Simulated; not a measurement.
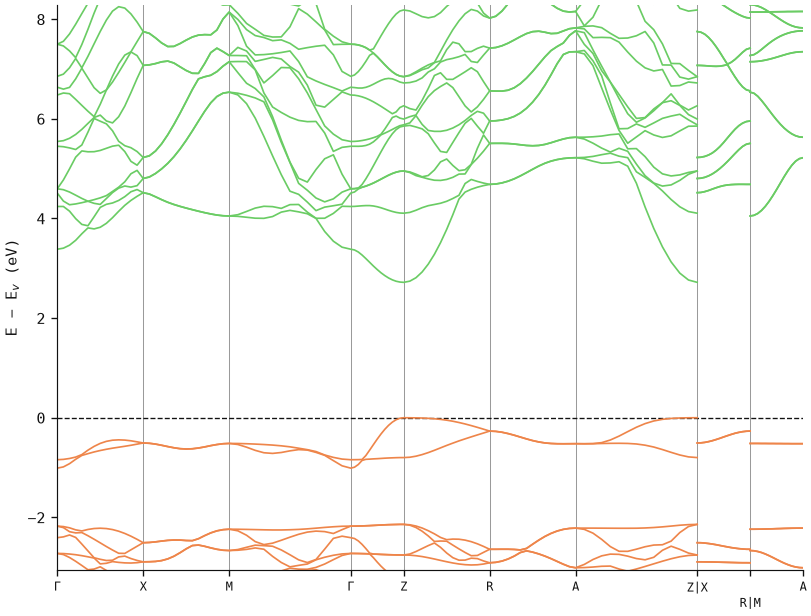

Band structure. Energies are counted from the top of the valence band.

> Which system does the plot belong to?
A. Ga$_{3}$Ni$_{2}$, space group P-3m1 (No. 164), 5 atoms in the cell; r2SCAN, no spin polarisation
B. Y, space group P6_3/mmc (No. 194), 2 atoms in the cell; PBEsol
C. Cr$_{2}$B, space group I4/mcm, 6 atoms in the cell; PBEsol, no spin polarisation
D. BaHCl, space group P4/nmm, 6 atoms in the cell; LDA

D. The material is gapped. The gap along this path is 2.72 eV and direct: both edges lie at Z. The top valence level at Z is a single band, not degenerate (spin aside). The top valence band spans 0.8 eV and the lowest conduction band 2.5 eV. A primitive tetragonal lattice: the path Γ–X–M–Γ–Z–R–A–Z|X–R|M–A runs through the special points of its Brillouin zone.

DFT LDA, scalar-relativistic, plane waves, PAW, no spin polarisation, 6×6×4 k mesh, 420 eV cutoff, Gaussian smearing of 0.02 eV.

Time and hardware: 4 timed runs behind this (inputs of 2 to 6 atoms) needed 27 s to 3.6 min of wall time each, on 1 to 2 threads of Arm Neoverse V1 or Arm Neoverse V2. The hosts were shared, so the times are rough. The program was a development build.
